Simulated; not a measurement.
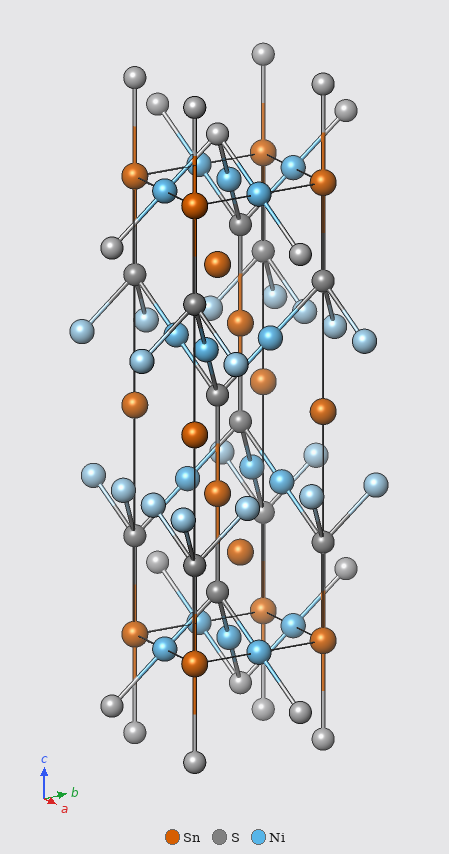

This ball-and-stick model is shown slightly off an axis. The conventional unit cell is outlined; an atom on or near a face, edge or corner is repeated at each equivalent position. Every bond is drawn to its end, so some atoms lie outside the box, in fainter colours. Cell: a = 5.459 Å, b = 5.459 Å, c = 13.169 Å, α = 90.00°, β = 90.00°, γ = 120.00°.

- Chemical formula Ni₃Sn₂S₂.
- Space group: R-3m (No. 166). Lattice: rhombohedral (trigonal R).
- The cell has 21 atoms, namely 9 Ni, 6 Sn, 6 S.

Provenance: a structure as deposited in the Crystallography Open Database. Earlier steps of the study may have refined or changed the cell and positions. It went into a calculation with the program.

At this level of theory the cell isn't at rest (force components up to 0.8 eV/Å), so its distances can differ from those at equilibrium, the more so the softer the solid.

Time and hardware: the run behind this (7 atoms in its input) took 9.1 s (wall time) on 2 threads (processor not recorded). The program was a development build.
